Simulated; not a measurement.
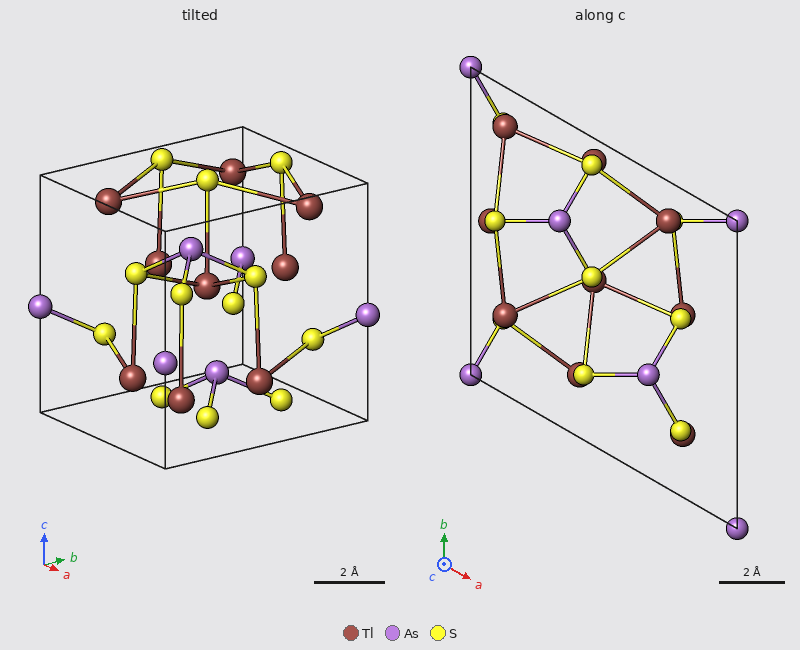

This ball-and-stick model is shown slightly off an axis and along the c axis. Thin lines show the conventional unit cell, with boundary atoms drawn in all their periodic places. Cell: a = 9.49 Å, b = 9.49 Å, c = 6.93 Å, α = 90.00°, β = 90.00°, γ = 120.00°.

The model is a structure as deposited in the Crystallography Open Database, scaled to 97.5 % of the listed volume; its atoms and cell weren't optimised. A calculation with the program used it as input.

### State composition, symmetry and coordination.

The compound is Tl$_{3}$AsS$_{3}$. Space group R3m (No. 160), lattice rhombohedral (trigonal R). In the cell are 9 Tl, 3 As, 9 S, which makes 3 formula units. Tl is coordinated by three S in a trigonal pyramidal arrangement at about 3.0 to 3.1 Å. Each As atom has three S in a trigonal pyramidal arrangement at about 2.2 Å around it. The neighbours of S are three Tl and one As (about 3.0 to 3.1 Å to Tl, 2.2 Å to As). The bonds build a three-dimensional framework.

Electronic-structure method: DFT, PAW plane waves, PBE. Parameters: wavefunction cutoff 420 eV, k-points about 0.24 Å⁻¹ apart, Gaussian smearing of 0.085 eV, no spin polarisation.

### What is the electronic character?

A semiconductor at this level, with a gap of 1.05 eV on the k-mesh.

### What does a Bader analysis give?

Tl +0.52 e; As +0.79 e; S -0.79 e.

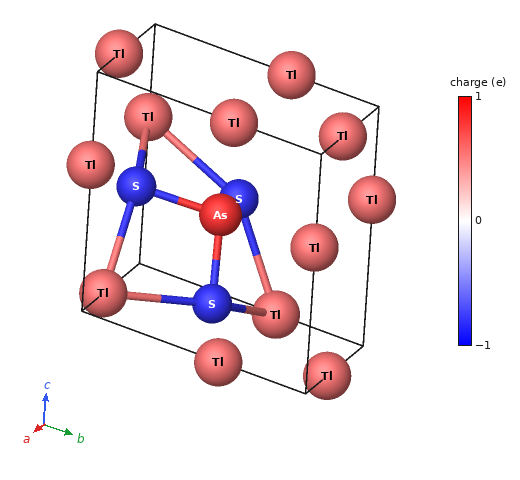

The atoms coloured by those charges. The run's cell of 7 atoms is drawn, so axes and origin can differ from the first picture.

### Does the calculation find this structure at rest?

No. The largest force is 1.11 eV/Å, on As. The pressure is 4.1 GPa, so the cell would expand.

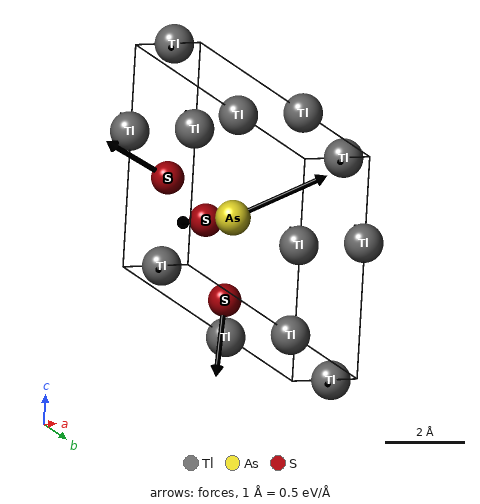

The forces as arrows. The run's cell of 7 atoms is drawn, so axes and origin can differ from the first picture.

Timing: the run behind this (7 atoms in its input) took 77 s (wall time) on one thread (processor not recorded). The program was a development build.
